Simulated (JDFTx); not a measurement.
**A series of single points on KF**

System: KF (Fm-3m, 2 atoms in the cell).
Method: Kohn-Sham DFT of a periodic cell, PBEsol, PseudoDojo-SR-PBEsol-0.4.1-standard, no spin polarisation (JDFTx 1.7.0 (patched build)).

The 7 runs differ only in the geometry, by an even scaling of the cell at fixed fractional positions. The structure derives from an entry of the Crystallography Open Database.

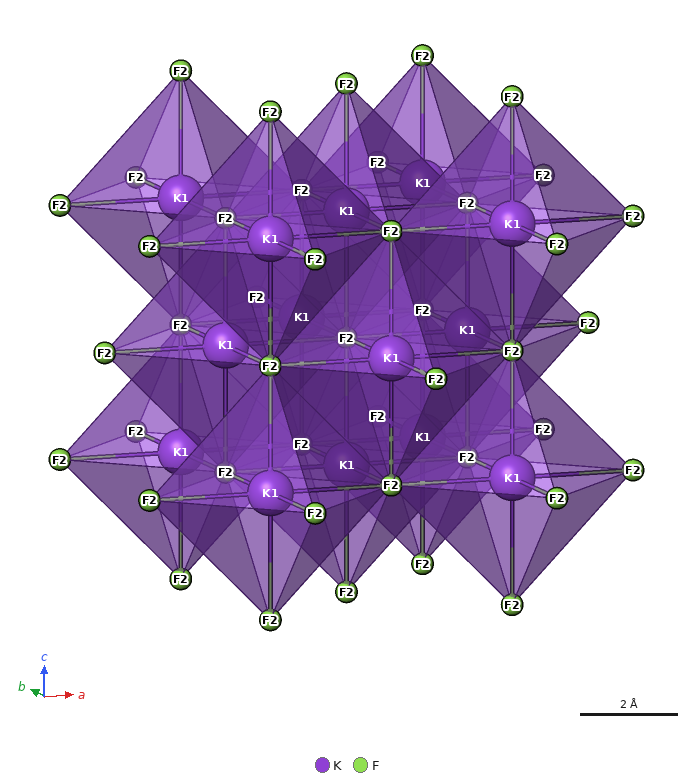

Figure 1. The structure of run 4 (polyhedral view of the cell 4 times as large as that of the calculation, set on its symmetry axes, seen slightly off an axis; polyhedra are completed across the faces of the cell; atoms are numbered from 1 in the order of the input). An atom can appear more than once, as a periodic image.

**Input of run 4**
```
lattice \
    0.0000000000     5.0490647461     5.0490647461 \
    5.0490647461     0.0000000000     5.0490647461 \
    5.0490647461     5.0490647461     0.0000000000
coords-type Lattice
ion K      0.0000000000     0.0000000000     0.0000000000 1
ion F      0.5000000000     0.5000000000     0.5000000000 1

ion-species pseudo/K.upf
ion-species pseudo/F.upf
elec-cutoff 42 336
elec-ex-corr gga-PBEsol
kpoint-folding 9 9 9
elec-smearing Fermi 0.0018374661
elec-n-bands 14
electronic-SCF nIterations 100 energyDiffThreshold 1e-09
electronic-minimize nIterations 30 energyDiffThreshold 1e-7
forces-output-coords Cartesian

dump-name run.$VAR
dump End Ecomponents EigStats BandEigs Kpoints Forces Stress
```

Command:
```bash
jdftx -c 1 -i KF.in -o KF.out
```

Run 3 differs from it as follows:
```diff
-    0.0000000000     5.0490647461     5.0490647461 \
-    5.0490647461     0.0000000000     5.0490647461 \
-    5.0490647461     5.0490647461     0.0000000000
+    0.0000000000     5.0151773845     5.0151773845 \
+    5.0151773845     0.0000000000     5.0151773845 \
+    5.0151773845     5.0151773845     0.0000000000
```

**Results, with one run withheld**

| run | volume per atom (Å³) | free energy per atom, from the lowest run given (meV) | pressure (GPa) | gap on the mesh (eV) |
| --- | --- | --- | --- | --- |
| 1 | 17.929 | 2.38 | 1.41 | 6.38 |
| 2 | 18.311 | 0.00 | 0.57 | 6.27 |
| 3 | 18.692 | ? | ? | ? |
| 4 | 19.074 | 0.43 | −0.74 | 6.06 |
| 5 | 19.455 | 2.85 | −1.30 | 5.96 |
| 6 | 19.837 | 6.52 | −1.79 | 5.87 |
| 7 | 20.218 | 11.29 | −2.23 | 5.78 |

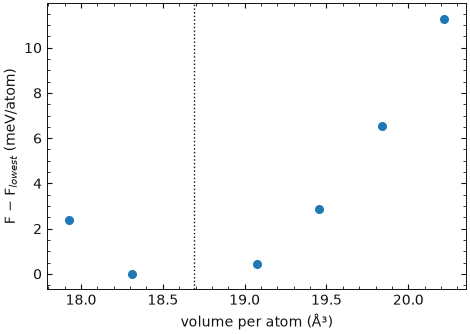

Figure 2. Free energy per atom of the runs given; the dotted line marks run 3.

Estimate the energy of run 3 from the others.

A cubic polynomial in V^(−2/3) (the Birch–Murnaghan form), fitted to the 6 runs given, misses them by under 0.01 meV per atom. With x = V^(−2/3) − 0.13991 Å⁻², it reads F = 0.59472 − 1004.8 x + 2.0976e+05 x² + 6.9123e+05 x³ (meV per atom). At run 3 it gives −0.58 meV per atom, and the run itself gives −0.58. The slope of the fit gives a pressure −dF/dV of −0.10 GPa there, and the run prints −0.11 GPa. The fit has its minimum at 18.634 Å³ per atom, where V d²F/dV² gives 33.2 GPa: the bulk modulus at this level, since symmetry fixes the shape and the positions. The gap on the mesh goes, without turning, from 6.38 eV in run 1 to 5.78 eV in run 7; run 3 has 6.16 eV. These are gaps of this functional on this mesh, which can miss the band edges; they aren't the measured gap.

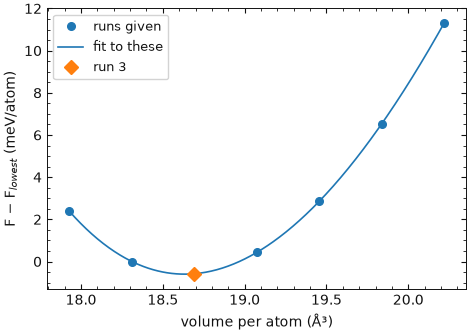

Figure 3. The fit and the withheld run.

**Some lines of the output (run 3)**
```
[...]
unit cell volume = 252.284
     Etot =      -52.4632021583323791
        F =      -52.4632021583339423
	HOMO-LUMO gap: +0.226531
	Optical gap  : +0.226531 at state 0 ( [ +0.000000 +0.000000 +0.000000 ] spin 0 )
```

Notes on the run: WARNING: large normalization error in atomic orbital 2s (integral: 0.981092).

Time and hardware: 7 timed runs behind this (PBEsol equation of state; inputs of 2 atoms) took 1.7 to 2.1 min of wall time each (median 1.7 min), on one thread of AMD EPYC 7R43 (Zen 3). The hosts were shared with other jobs, which can slow a run.
